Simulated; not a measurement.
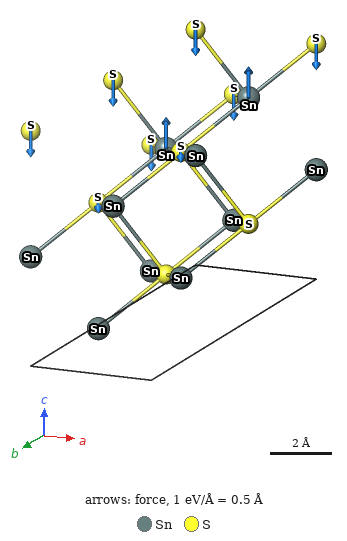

Starting geometry of a slab of composition SnS (cut from the Fm-3m phase) with the computed forces as blue arrows. The picture is a ball-and-stick view of the 1 × 2 repeat of the cell, outlined in the plane, without the vacuum, seen from a free direction.

Case: clean slab, lower half held. The slab is the (1 1 1) face of SnS. 3 atoms are held fixed.

All numbers below come from DFT PBEsol, scalar-relativistic, plane waves, PAW. Set-up: plane-wave cutoff 420 eV; k-point mesh 9 × 9 × 1; occupations gaussian; smearing width 0.05 eV; no spin polarisation; dipole correction; atoms relaxed in a fixed cell; force threshold 0.03 eV/Å; at most 70 steps.

> What follows when this structure is relaxed?

It isn't relaxed: the largest force vector, on a Sn atom, is 2.51 eV/Å. The final displacements follow the starting forces only in part (cosine between the two patterns 0.80). The atom that moves furthest is an S atom (0.30 Å along the normal (−c)). By element the largest moves are S 0.30 Å, Sn 0.11 Å. The cell doesn't change. Near-neighbour distances that change, for instance: S–Sn 2.870 → 3.106 Å, S–Sn 2.870 → 2.655 Å, S–Sn 2.870 → 2.719 Å. Among the angles between lasting bonds that change: Sn–S–Sn 90.0° → 99.7°, S–Sn–S 90.0° → 99.7°, S–Sn–S 90.0° → 96.5°. Over 4 geometry steps the energy falls by 0.601 eV per cell of the calculation. Largest force component left free by the constraints: 2.5 eV/Å at the start, 0.01 eV/Å at the end.

Timing: a run of the PBEsol relaxation behind this (6 atoms in its input) took 37 s (wall time) on 2 threads of Arm Neoverse V2, with a peak memory of 0.58 GiB. Launch command: `dft run input.yaml --threads 2 --pin off --max-ram 5120MiB --backend cpu --events-out ev --progress --plain --runs-dir out`. The host was shared, and the program was a development build.
